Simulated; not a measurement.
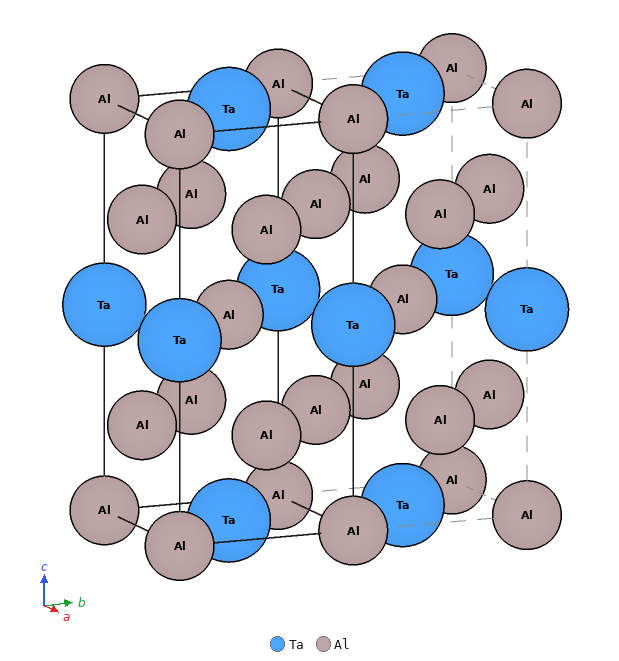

View slightly off an axis, drawn as a spheres-only model. 1×2×1 cells are drawn; the solid outline is the conventional unit cell. Cell: a = 3.848 Å, b = 3.848 Å, c = 8.546 Å, α = 90.00°, β = 90.00°, γ = 90.00°.

Notes on the structure:

- Its composition is TaAl₃.
- The symmetry is that of I4/mmm (No. 139), on a body-centred tetragonal lattice.
- One cell contains 2 Ta, 6 Al, 8 atoms in all.
- The Ta atoms are each bonded to twelve Al in a cuboctahedral arrangement at about 2.7 to 2.9 Å. Each Al has eight Al and four Ta in a cuboctahedral arrangement (about 2.7 to 2.9 Å to Al, 2.7 to 2.9 Å to Ta).

The model was built from a measured structure from the Crystallography Open Database. It was relaxed with the program, DFT PBEsol, scalar-relativistic, plane waves, PAW under a constraint or pressure on the cell, so some stress remains.

The run behind this (4 atoms in its input) took 46 s on one thread of Intel Xeon 6975P-C (Granite Rapids), with a peak memory of 0.67 GiB. The host was shared, and the program was a development build.
